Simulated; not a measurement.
**Run report: GaP, geometry relaxation (part 2 of 2)**

GaP (R-3m, 4 atoms in the cell); DFT, PBE, plane waves, PAW, no spin polarisation; cutoff 420 eV, 12×12×12 k-mesh, Gaussian smearing of 0.02 eV. The structure derives from a Materials Project entry.

Geometry of the input (Å; fractional positions):
```
1.9430  1.1218  6.4308
-1.9430  1.1218  6.4308
0.0000  -2.2436  6.4308
Ga 0.4354  0.4354  0.4354
Ga 0.5646  0.5646  0.5646
P  0.0574  0.0574  0.0574
P  0.9426  0.9426  0.9426
```

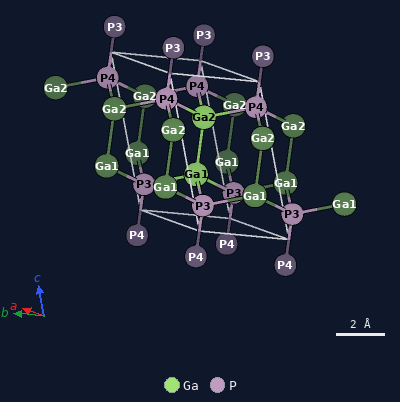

*The geometry at step 3 of the log (ball-and-stick view of the reduced cell, seen at an oblique angle; neighbours outside the cell are drawn fainter; atoms are numbered from 1 in the order of the input).*

## The program's output, continued
```
SCF iter   1: F=—  HF=-9078.596540 eV  |F-HF|=—  |Δ(HF+E_count)|=         —  Δρ=8.05e-6  dr2=3.64e-8  ethr=8.66e-6  ⟨swp⟩=14.7  Hψ=36277  notcnv=6
eigensolver tolerance schedule: the retry pair's looser diagonalisation over-reported the residual by 85683.16 of it (diagonalisation noise at an unbounded share of the residual, at the tolerance the schedule requests for it); recorded, not acted on — ethr = c·dr2/N_el stays at c = 1.0e-1
preconditioner: auto → Resta (q_TF=auto, 2.369 Å⁻¹)  ε∞=4.2  [insulator: Δε(μ)=0.804 eV  Ē_g=13.575 eV  σ=0.020 eV  W_gap=1.00  n_scr=22 (ndim 8)  ℏωp=24.3 eV  f_vac=0.010  D(μ)=0.00/eV (n_scr^D=0)  ε∞_Penn≈4.2]
SCF iter   2: F=—  HF=-9078.596537 eV  |F-HF|=—  |Δ(HF+E_count)|=   2.55e-6  Δρ=3.53e-6  dr2=9.72e-9  ethr=1.01e-10  ⟨swp⟩=6.9  Hψ=18078  notcnv=0  defer=1
SCF iter   3: F=—  HF=-9078.596537 eV  |F-HF|=—  |Δ(HF+E_count)|=   1.43e-9  Δρ=2.45e-6  dr2=4.39e-9  ethr=2.70e-11  ⟨swp⟩=2.4  Hψ=7649  notcnv=0  defer=1
iter 4 solved again at ethr=1.00e-12 eV; its pass at ethr=1.22e-11 eV (dr2=2.10e-10 eV) is discarded
SCF iter   4: F=—  HF=-9078.596537 eV  |F-HF|=—  |Δ(HF+E_count)|=  4.55e-10  Δρ=5.93e-7  dr2=2.10e-10  ethr=1.00e-12  ⟨swp⟩=2.4  Hψ=16367  notcnv=0
SCF iter   5: F=—  HF=-9078.596537 eV  |F-HF|=—  |Δ(HF+E_count)|=  3.46e-11  Δρ=2.71e-7  dr2=4.33e-11  ethr=1.00e-12  ⟨swp⟩=3.0  Hψ=9451  notcnv=0
SCF iter   6: F=-9078.596537 eV  HF=-9078.596537 eV  |F-HF|=3.64e-12  |Δ(HF+E_count)|=  2.91e-11  Δρ=1.64e-7  dr2=1.29e-11  ethr=1.00e-12  ⟨swp⟩=2.0  Hψ=7563  notcnv=0
the search or the solves at the SCF's close seem to have found levels that the self-consistency loop had missed (the run counts 1). By its estimate they hold under 1e-12 electrons; where the run keeps them, the occupations were computed again with them
SCF 5 converged in 6 iterations: F = -9078.596537 eV  dr2 = 1.29e-11
  Residual-converged pass: ⟨swp⟩=4.0  Hψ=11965  notcnv=0  max |occ|·‖R‖ = 1.2e-7 eV (tolerance 1.3e-7 eV)  dr2=1.74e-11  dr2_onsite=2.50e-12  max |Δocc| = 4.4e-183
relax step   5: F+E_penalty+E_count = -9078.59653729 eV  Δ(F+E_penalty+E_count) = +4.051e-6 eV  max|allowed force component| = 1.318e-3 eV/Å  Δτ_max = 0.0000 Å  P = -0.001 GPa  Ω = 84.094 Å³  stress off target by 5.29e-3 GPa  SCF on the basis re-selected at this cell (its energy is not comparable with the rows above)  (6 SCF iters)
```

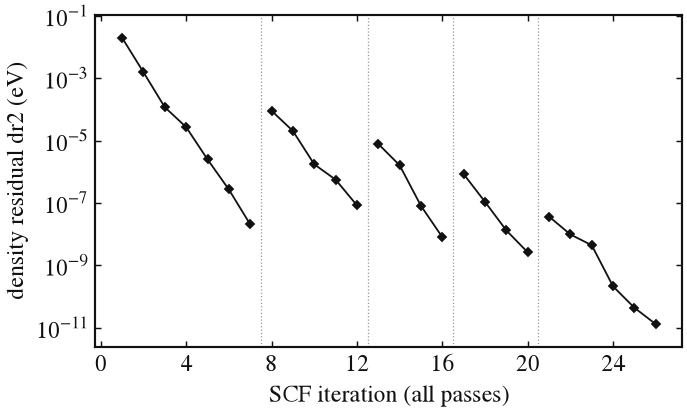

*Convergence of the self-consistent field: density residual dr2 against the SCF iteration. The dotted lines part the SCF passes of the relaxation: geometry steps, rejected trials and re-solves on a re-selected basis.*

The 5 passes take 4 to 7 iterations each, 26 in all.

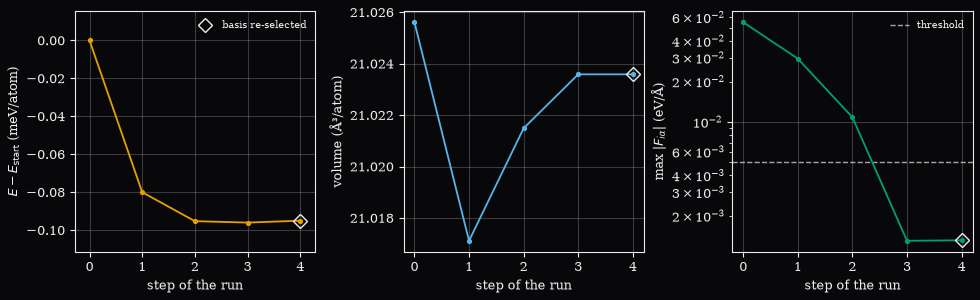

*Progress of the relaxation, step by step (the first geometry is step 0 here and step 1 in the log).*

The largest moves relative to the cell, 0.004 Å, are those of Ga1 and Ga2. Largest moves by element: Ga 0.004 Å, P 0.002 Å. Among the contacts that change: Ga1–Ga2 2.494 → 2.487 Å, P3–P4 2.214 → 2.220 Å. The space group stays R-3m (No. 166). Over 3 geometry steps the energy falls by 0.1 meV per atom. The largest force component goes from 0.055 to 0.0013 eV/Å. The pressure goes from 0.04 to 0.00 GPa. A last SCF at the same geometry on a re-selected plane-wave basis shifts the energy by +0.0 meV per atom. (Atoms are counted from 1 in the order of the input.)

```
basis re-selected at this cell: Δ(F+E_penalty+E_count) = +4.051e-6 eV, ΔP = +0.000 GPa vs the last step (what re-selecting the basis moved, of the pressure what is left beyond the Pulay correction that the steps carried, after the strain that the cell walked since its last selection, with what the two solves' SCF thresholds leave and, on support functions, any second-order correction that the steps lacked; it is no measure of the basis error at this ecutwfc). This SCF's stress stands 5.29e-3 GPa from its target on what of the cell is left free (relax.cell.stress_tol is 5.00e-2 GPa) and its largest allowed force component is 1.32e-3 eV/Å (relax.f_tol is 5.00e-3 eV/Å): within both
SCF converged after 6 iterations
Free energy (F): -9078.596537 eV
Harris-Foulkes:  -9078.596537 eV  (|F-HF|=3.64e-12)
Internal energy: -9078.596537 eV  (E = F + TS)
E sigma→0 (E₀):  -9078.596537 eV
Fermi energy:    7.364563 eV
--- Per-component energies (eV) ---
  E_band       = -126.606419
  E_kinetic    = 371.157778
  E_local      = -4520.672395  (includes V_loc(G=0)·N_el)
  E_nonlocal   = 915.350367
  E_hartree    = 2089.735232
  E_xc         = -261.008621
  E_vxc        = -237.230052  (∫ρ·V_xc dr)
  E_paw        = -5114.680657  (= ΣΔE_a)
  E_vpaw       = -834.682349  (= ΣTr[D̂ρ^β])
  E_aug_tail   = -0.000208  (compensation charges beyond the density's cutoff)
  E_ewald      = -2558.478034
  E_smearing   = -0.000000  (= −TS)
  E_closure    = 0.000000  (closes the sum)
  Σ components = -9078.596537   (vs F -9078.596537, Δ=0.00e0)
--- Forces (eV/Å), atoms counted from 1 ---
  atom   1  Ga    -0.00000000     0.00000000    -0.00071807
  atom   2  Ga     0.00000000    -0.00000000     0.00071807
  atom   3  P     -0.00000000     0.00000000     0.00131770
  atom   4  P      0.00000000    -0.00000000    -0.00131770
  max |Σ_I F_I| component: 4.26e-18 eV/Å
--- Stress (GPa, compression-positive) ---
       -0.004863       0.000000       0.000000
        0.000000      -0.004863       0.000000
        0.000000       0.000000       0.005286
  P = ⅓ Tr σ = -0.0015 GPa (-0.015 kbar)
--- Band table (eV; the first three rows and the last of 189) ---
  k-point 0: bands = ["-7.7752", "-7.6460", "-7.6460", "-7.6314", "-7.6314", "-7.5801", "-7.5801", "-7.4570", "-7.4570", "-7.4443", "-6.1461", "-3.4625", "-0.1947", "5.1855", "5.1855", "6.6944", "6.9625", "6.9625", "8.1263", "8.4486", "9.7045", "10.6262"]
  k-point 1: bands = ["-7.7736", "-7.6547", "-7.6452", "-7.6357", "-7.6284", "-7.5814", "-7.5784", "-7.4613", "-7.4574", "-7.4360", "-6.0757", "-3.3987", "-0.1479", "4.6799", "5.0943", "6.1904", "6.5720", "6.7788", "8.6036", "8.8864", "9.9046", "10.6326"]
  k-point 2: bands = ["-7.7697", "-7.6767", "-7.6462", "-7.6433", "-7.6204", "-7.5850", "-7.5732", "-7.4671", "-7.4585", "-7.4199", "-5.8742", "-3.2116", "-0.0296", "3.7330", "4.8676", "4.9360", "6.2172", "6.3638", "9.1933", "9.4376", "9.7290", "11.3497"]
  k-point 188: bands = ["-7.7731", "-7.6437", "-7.6437", "-7.6340", "-7.6340", "-7.5813", "-7.5813", "-7.4575", "-7.4555", "-7.4555", "-5.9122", "-4.1844", "1.8872", "3.2222", "5.2770", "5.2770", "6.7119", "6.7119", "8.1179", "9.3321", "10.8153", "10.8153"]
--- Relaxed structure (4 steps of the walk, 4 accepted, 1 SCFs on fresh bases) ---
  F+E_penalty+E_count = -9078.59653729 eV   max|allowed force component| = 1.318e-3 eV/Å   (the final SCF, on the basis selected at the relaxed cell)
  cell:  # Å, volume = 84.0943 Å³
    - [1.9422811493543608, 1.1213765444216761, 6.435050512554972]
    - [-1.9422811493543608, 1.1213765444216761, 6.435050512554972]
    - [-1.967529489405967e-33, -2.2427530888433513, 6.435050512554972]
  atoms:
    - { symbol: Ga, position: [0.43558498833013437, 0.43558498833013437, 0.43558498833013426] }
    - { symbol: Ga, position: [0.5644150116698656, 0.5644150116698656, 0.5644150116698655] }
    - { symbol: P, position: [0.05750537993666491, 0.05750537993666491, 0.057505379936664894] }
    - { symbol: P, position: [0.9424946200633352, 0.9424946200633352, 0.942494620063335] }
```

## Trajectory as extended XYZ (Å, eV, eV/Å), 5 frames, from step=1 to step=5
```
4
Lattice="1.9430 1.1218 6.4308 -1.9430 1.1218 6.4308 0.0000 -2.2436 6.4308" Properties=species:S:1:pos:R:3:forces:R:3 step=1 energy=-9078.59616 pressure_GPa=0.04
Ga    0.0000    0.0000    8.3994    0.0000   0.0000   0.0552
Ga    0.0000    0.0000   10.8930    0.0000   0.0000  -0.0552
P     0.0000    0.0000    1.1072    0.0000   0.0000   0.0510
P     0.0000    0.0000   18.1853    0.0000   0.0000  -0.0510
4
Lattice="1.9414 1.1209 6.4390 -1.9414 1.1209 6.4390 0.0000 -2.2417 6.4390" Properties=species:S:1:pos:R:3:forces:R:3 step=2 energy=-9078.59648 pressure_GPa=0.02
Ga    0.0000    0.0000    8.4150    0.0000   0.0000  -0.0120
Ga    0.0000    0.0000   10.9021    0.0000   0.0000   0.0120
P     0.0000    0.0000    1.1091    0.0000   0.0000   0.0296
P     0.0000    0.0000   18.2080    0.0000   0.0000  -0.0296
4
Lattice="1.9422 1.1213 6.4351 -1.9422 1.1213 6.4351 0.0000 -2.2426 6.4351" Properties=species:S:1:pos:R:3:forces:R:3 step=3 energy=-9078.59654 pressure_GPa=0.01
Ga    0.0000    0.0000    8.4093    0.0000   0.0000  -0.0036
Ga    0.0000    0.0000   10.8961    0.0000   0.0000   0.0036
P     0.0000    0.0000    1.1097    0.0000   0.0000   0.0108
P     0.0000    0.0000   18.1957    0.0000   0.0000  -0.0108
4
Lattice="1.9423 1.1214 6.4351 -1.9423 1.1214 6.4351 0.0000 -2.2428 6.4351" Properties=species:S:1:pos:R:3:forces:R:3 step=4 energy=-9078.59654 pressure_GPa=-0.00
Ga    0.0000    0.0000    8.4090    0.0000   0.0000  -0.0007
Ga    0.0000    0.0000   10.8961    0.0000   0.0000   0.0007
P     0.0000    0.0000    1.1101    0.0000   0.0000   0.0013
P     0.0000    0.0000   18.1950    0.0000   0.0000  -0.0013
4
Lattice="1.9423 1.1214 6.4351 -1.9423 1.1214 6.4351 0.0000 -2.2428 6.4351" Properties=species:S:1:pos:R:3:forces:R:3 step=5 energy=-9078.59654 pressure_GPa=-0.00
Ga    0.0000    0.0000    8.4090    0.0000   0.0000  -0.0007
Ga    0.0000    0.0000   10.8961    0.0000   0.0000   0.0007
P     0.0000    0.0000    1.1101    0.0000   0.0000   0.0013
P     0.0000    0.0000   18.1950    0.0000   0.0000  -0.0013
```

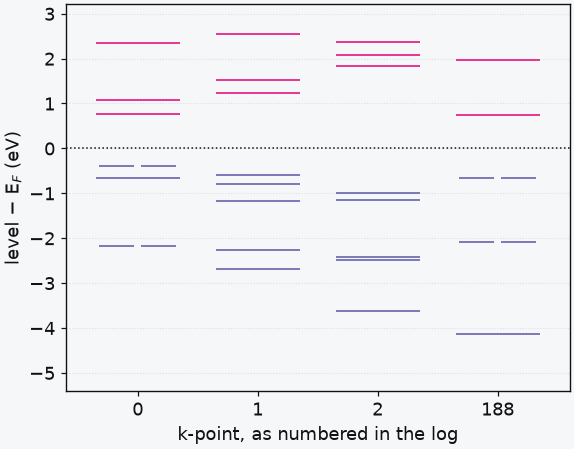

*Kohn–Sham levels near the Fermi level (dotted) at the few k-points that the log prints; levels within 0.02 eV of each other stand side by side.*

Among these points the highest filled and lowest empty levels are 1.16 eV apart; the gap on the full mesh, 0.80 eV, has an edge at a point that isn't printed.

A run of the calculation behind this (4 atoms in its input) took 50 s on one thread of Arm Neoverse V1. Launch command: `dft run input.yaml --threads 1 --pin off --max-ram 2560MiB --backend cpu --events-out ev --progress --plain --runs-dir out`. The host was shared, so the time is rough. The program was a development build.
